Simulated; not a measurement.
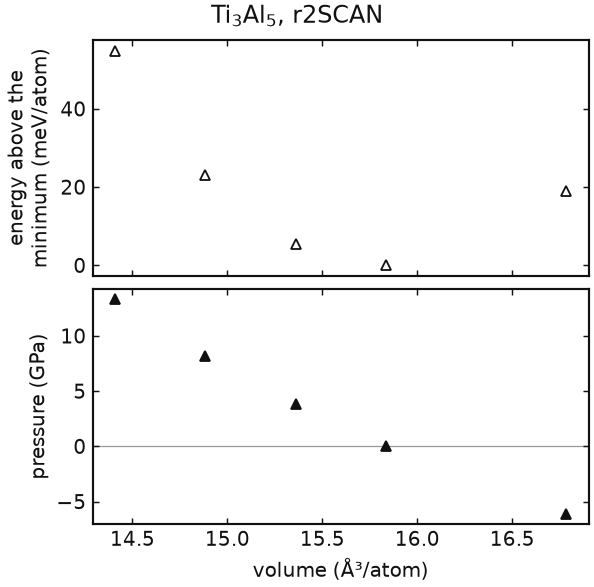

The figure shows the energy above the minimum and pressure against volume for Ti₃Al₅, space group Pmmm (No. 47).

Cell as given: a = 3.902 Å, b = 4.023 Å, c = 8.071 Å, α = 90.00°, β = 90.00°, γ = 90.00°; 8 atoms.

Method: third-order Birch-Murnaghan fit to density functional energies at scaled volumes of the given relaxed cell, shape and atoms relaxed at each volume (as far as symmetry leaves them free); energies count from the fitted minimum; plane waves with PAW datasets, Γ-centred k mesh. Level: r2SCAN, no spin polarisation.

- wave cutoff: 500 eV
- k mesh: 10×10×6
- occupations: Gaussian
- smearing width: 0.1 eV

The point at volume 16.309 Å³/atom is left out of the plot. What does the calculation give there?

| volume (Å³/atom) | energy above the minimum (meV/atom) | pressure (GPa) |
| --- | --- | --- |
| 16.309 | 5.0 | −3.28 |

Cost: 6 of the runs behind this (inputs of 8 atoms) took 2.2 to 3.7 min of wall time each (median 2.8 min), on 2 threads of Intel Xeon Platinum 8259CL (Skylake/Cascade Lake) or virtual AMD Turin (Zen 5). The hosts were shared, and the program was a development build.
